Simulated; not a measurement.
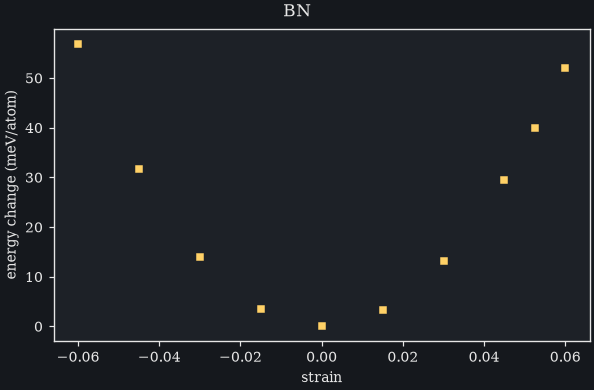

The picture above shows the energy change against strain for BN, space group F-43m (No. 216).

Structure:
```
CELL_PARAMETERS angstrom
0.00000 1.80481 1.80481
1.80481 0.00000 1.80481
1.80481 1.80481 0.00000
ATOMIC_POSITIONS crystal
B 0.00000 0.00000 0.00000
N 0.75000 0.75000 0.75000
```

Method: homogeneous strain of a crystal along one Voigt pattern with engineering shear, fractional coordinates fixed, by plane-wave density functional theory with PAW datasets, free energies less that of the undisturbed cell; scalar-relativistic. Level: r2SCAN, no spin polarisation.

- wave cutoff: 500 eV
- k mesh: 12×12×12
- occupations: Gaussian
- smearing width: 0.05 eV
- k shift: (0, 0, 0) (mesh steps)
- start: relaxed
- strain pattern: (0, 0, 1, 0, 0, 0) (xx yy zz yz xz xy with engineering shear)

Does the undistorted structure sit at the bottom of the curve?

Yes: the energy rises on both sides of the starting structure, which is therefore a minimum along this path.

Which elastic constant follows from the slope of the stress, and how large is it?

The slope of stress against strain at the start, which at zero pressure is the clamped-ion constant C33, is 824 GPa.

What does the calculation give for the second derivative of tensile stress?

−1840 GPa.

Time and hardware: 10 of the runs behind this (r2SCAN single point; inputs of 2 atoms) took 0.91 to 2.4 s of wall time each (median 1.8 s), on one thread of Intel Xeon 6975P-C (Granite Rapids). Launch command: `dft run input.yaml --threads 1 --pin off --max-ram 2560MiB --backend cpu --events-out ev --progress --plain --runs-dir out`. The hosts were shared with other jobs. The program was a development build.
